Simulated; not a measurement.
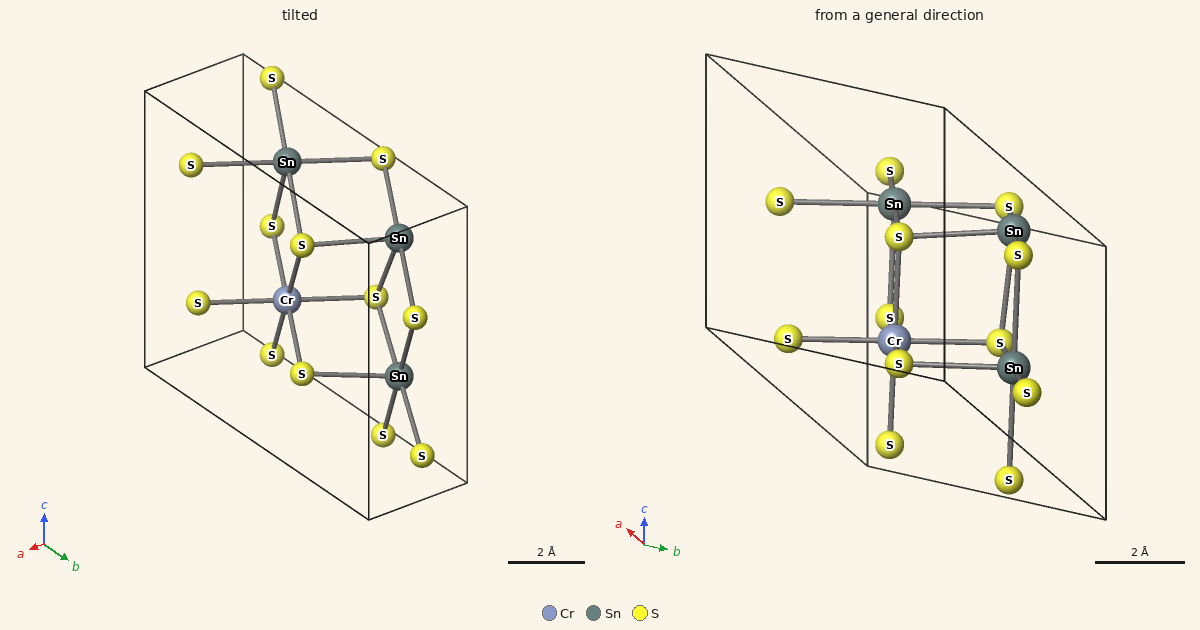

A ball-and-stick rendering, viewed slightly off an axis and from a general direction. The frame is the supercell; atoms at its boundary are shown with their periodic copies. The host is SnS$_{2}$, in a cell of 12 sites, and the cell carries a charge of +1.

Describe the defect.

Chromium on a tin site (a substitutional impurity). It is bonded to six S in an octahedral arrangement at about 2.4 Å.

All computed values are from DFT PBE, scalar-relativistic, plane waves, PAW. Settings: a cutoff energy of 420 eV, 2×2×2 k-mesh, Gaussian smearing of 0.01 eV, collinear spins.

Does the cell have a net magnetic moment?

Yes, a net moment of 1.0 μB per cell in this solution.

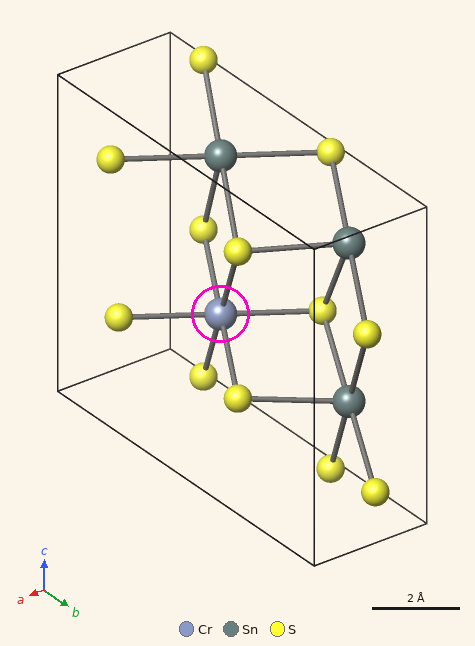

The same cell with a ring at the defect's site.

The atoms were relaxed in the host's cell with DFT PBE, scalar-relativistic, plane waves, PAW.

The PBE relaxation behind this (12 atoms in its input) took 18 s (wall time) on 4 threads of Intel Xeon at 2.5 GHz (Skylake/Cascade Lake), with a peak memory of 0.86 GiB. The machine was shared with other jobs. The program was a development build.
